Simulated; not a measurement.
System: W, space group Fm-3m (No. 225).

The given structure:
```yaml
crystal:
  lattice:
    - [-3.99799, 3.99799, 0.00000]
    - [-3.99799, 0.00000, 3.99799]
    - [0.00000, 3.99799, 3.99799]
  atoms:
    - { symbol: W, position: [0.00000, 0.00000, 0.00000] }
    - { symbol: W, position: [0.50000, 0.00000, 0.00000] }
    - { symbol: W, position: [0.00000, 0.50000, 0.00000] }
    - { symbol: W, position: [0.00000, 0.00000, 0.50000] }
    - { symbol: W, position: [0.50000, 0.50000, 0.00000] }
    - { symbol: W, position: [0.50000, 0.00000, 0.50000] }
    - { symbol: W, position: [0.00000, 0.50000, 0.50000] }
    - { symbol: W, position: [0.50000, 0.50000, 0.50000] }
```

Calculation: one atom of a crystal moved along a line, all else fixed, by plane-wave density functional theory with PAW datasets, free energies less that of the undisturbed cell; scalar-relativistic. Level: PBEsol, no spin polarisation.

- wave cutoff: 420 eV
- k mesh: 14×14×14
- occupations: Gaussian
- smearing width: 0.15 eV
- k shift: (0, 0, 0) (mesh steps)
- start: relaxed
- moved atom: 1
- direction: (0, 0, 1) (Cartesian unit vector)

What does the calculation give for the energy change against displacement? The displacement takes the values −0.1000, −0.0333, 0.0000, 0.0667 Å.

The energy rises on both sides of the starting structure, which is therefore the lowest of these points. The energy change is 0.0592 eV/cell at displacement −0.1000 Å and 0.0266 eV/cell at 0.0667 Å; the lowest computed point is at displacement 0.0000 Å (0.0000 eV/cell).

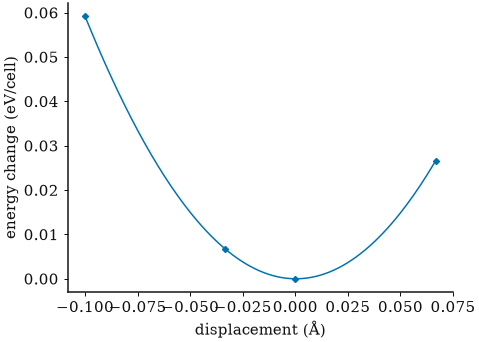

Timing: 4 of the runs behind this (PBEsol single point; inputs of 8 atoms) needed 26 s to 2.5 min of wall time each, on one thread of Intel Xeon Platinum 8488C (Sapphire Rapids). Launch command: `dft run input.yaml --threads 1 --pin off --max-ram 2560MiB --backend cpu --events-out ev --progress --plain --runs-dir out`. The hosts were shared, and the program was a development build.
